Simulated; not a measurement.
As2Ru: several calculations on one system

**1. Relaxation**

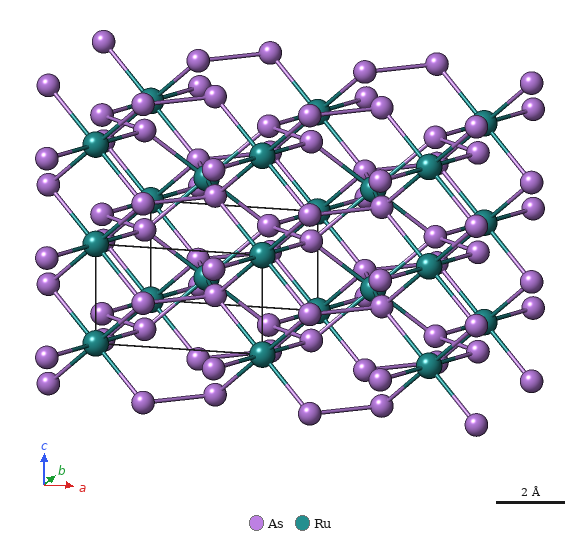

Solid As2Ru (set up in Pnnm), before the relaxation. A ball-and-stick model of the cell of the calculation, repeated 2 × 1 × 2 with one cell outlined, seen slightly off an axis.

Case: biaxial strain in the a-b plane of -4.5 %; c and atoms relaxed.

The calculation used DFT LDA, scalar-relativistic, plane waves, PAW.

The input:
```yaml
crystal:
  lattice:
    - [5.1495537052, 0.0, 0.0]
    - [0.0, 5.8516204406, 0.0]
    - [0.0, 0.0, 3.0297156952]
  atoms:
    - { symbol: As, position: [0.1718738491, 0.3662913877, 0.0] }
    - { symbol: As, position: [0.8281261509, 0.6337086123, 0.0] }
    - { symbol: As, position: [0.6718738491, 0.1337086123, 0.5] }
    - { symbol: As, position: [0.3281261509, 0.8662913877, 0.5] }
    - { symbol: Ru, position: [0.0, 0.0, 0.0] }
    - { symbol: Ru, position: [0.5, 0.5, 0.5] }
basis:
  ecutwfc: 420
kpoints:
  mp_grid: { grid: [8, 6, 12] }
hamiltonian:
  xc: lda
scf:
  occupations: { method: gaussian, width: 0.02 }
output:
  forces: true
  stress: true
  eigenvalues: true
relax:
  adjacent_minimum: "off"
  f_tol: 0.008
  max_steps: 40
  cell: { stress_tol: 0.015, fix: [a, b, gamma] }
```

Command:
```bash
dft run input.yaml --threads 1 --pin off --max-ram 2560MiB --backend cpu --events-out ev --progress --plain --runs-dir out
```

> Predict the outcome.

The largest moves relative to the cell, 0.008 Å, are those of As1, As2, As3 and As4. As2 goes along [−3 −2 0]. Ru stays in place. The drawn cell changes as follows: a unchanged at 5.150 Å, b unchanged at 5.852 Å, c 3.030 → 3.049 Å (+0.6 %); the volume changes by +0.6 %. Among the contacts that change: As1–Ru5 2.319 → 2.326 Å. The space group stays Pnnm (No. 58). After 4 accepted moves (6 points after the start) the energy has fallen by 0.8 meV per atom. The largest force component goes from 0.11 to 0.00011 eV/Å. The pressure goes from 17.41 to 16.22 GPa. The line search rejected the trial step at point 3 of the run, counted from 0. The SCF was repeated once at an unchanged geometry on a basis and grid sized afresh for the cell, which shifted the energy by less than 0.05 meV per atom at most.

**2. Relaxation**

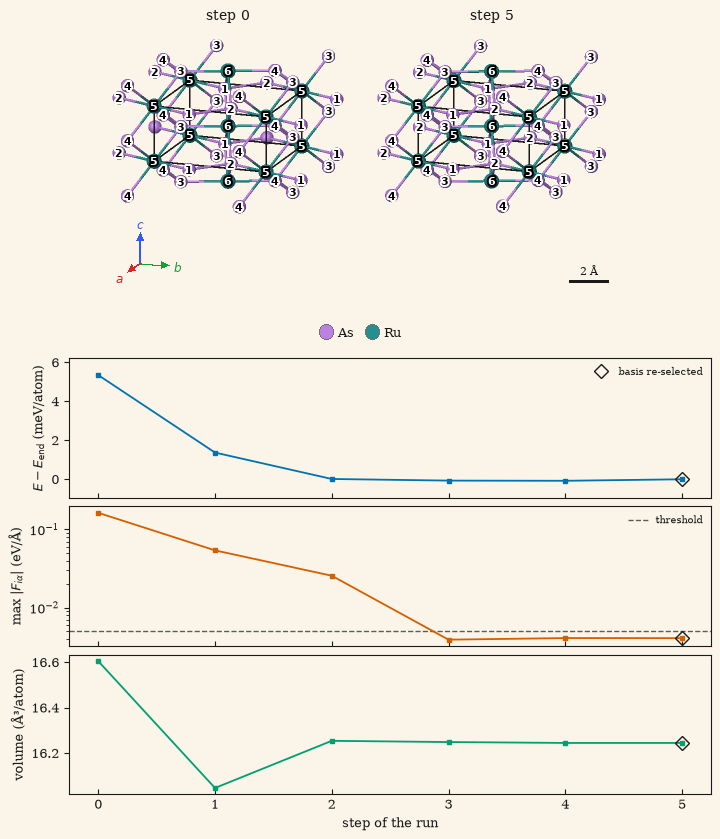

First and last geometry of a relaxation of solid As₂Ru (set up in Pnnm), with the history of the run. The picture is a ball-and-stick view of the cell of the calculation, seen slightly off an axis.

Computed with an electronic-structure code, DFT LDA, scalar-relativistic, plane waves, PAW. (plane-wave cutoff 420 eV; k-point mesh 8 × 6 × 12; occupations gaussian; smearing width 0.02 eV; no spin polarisation; cell and atoms relaxed; force threshold 0.005 eV/Å; at most 80 steps)

**What do the curves and the structures tell?**

It converged. The largest moves relative to the cell, 0.010 Å, are those of As1, As2, As3 and As4. As1 goes along [1 −2 0]. Ru stays in place. The drawn cell changes as follows: a 5.428 → 5.392 Å (−0.7 %), b 6.183 → 6.127 Å (−0.9 %), c 2.969 → 2.950 Å (−0.6 %); the volume changes by −2.2 %. Some distances before and after: As1–Ru5 2.447 → 2.419 Å, As1–Ru6 2.468 → 2.452 Å. The space group stays Pnnm (No. 58). The energy falls by 5.4 meV per atom in 4 accepted moves (5 points after the start). The largest force component goes from 0.16 to 0.0041 eV/Å. The pressure goes from −3.91 to −0.01 GPa. At 1 point the geometry stayed and the basis and grid were re-selected for the new cell (energy shift of 0.1 meV per atom at most each time). The run took 5 min on 1 thread of Arm Neoverse V1, on a shared host, peak memory 0.76 GiB.

**3. A change**

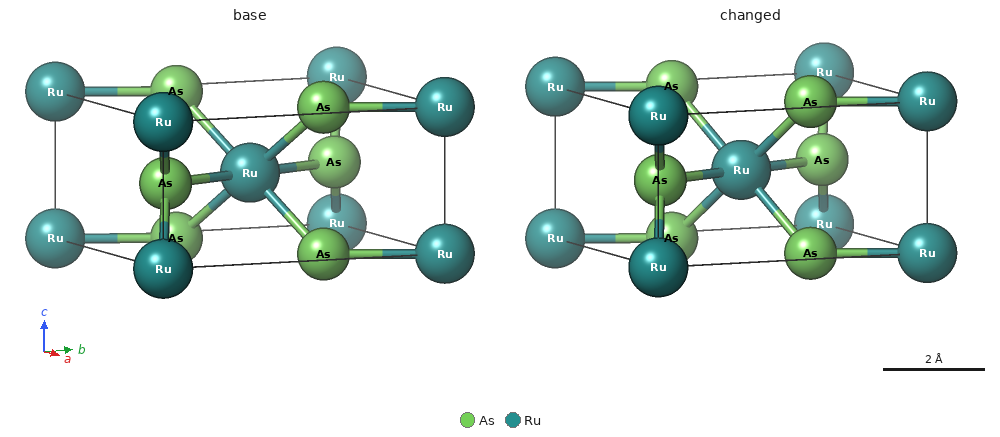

Left: crystalline As2Ru (set up in Pnnm). Right: the same structure after one change, at the same scale. A ball-and-stick model of the cell of the calculation, seen slightly off an axis.

The calculation used DFT LDA, scalar-relativistic, plane waves, PAW. Set-up: plane-wave cutoff 420 eV; k-point mesh 8 × 6 × 12; occupations gaussian; smearing width 0.02 eV; no spin polarisation.

Which change leads from the left to the right?

Answer. Biaxial strain in the a–b plane, −4.5 %, is applied. The c axis and the atoms are relaxed.

And its effect?

Answer. The energy rises by 105 meV per atom. Pressure: 0.0 GPa before, 16.2 GPa after. The principal stresses (compression positive) are 28.3 GPa along b, 20.3 GPa along a, none along the third axis. The volume changes by −5.7 %, with a 5.392 → 5.150 Å (−4.5 %), b 6.127 → 5.852 Å (−4.5 %), c 2.950 → 3.049 Å (+3.4 %). The largest moves relative to the cell, 0.018 Å, are those of As atoms. Ru stays in place. Near-neighbour distances before and after: As–As 2.475 → 2.366 Å, As–Ru 2.419 → 2.326 Å, As–Ru 2.452 → 2.400 Å. The space group stays Pnnm (No. 58).
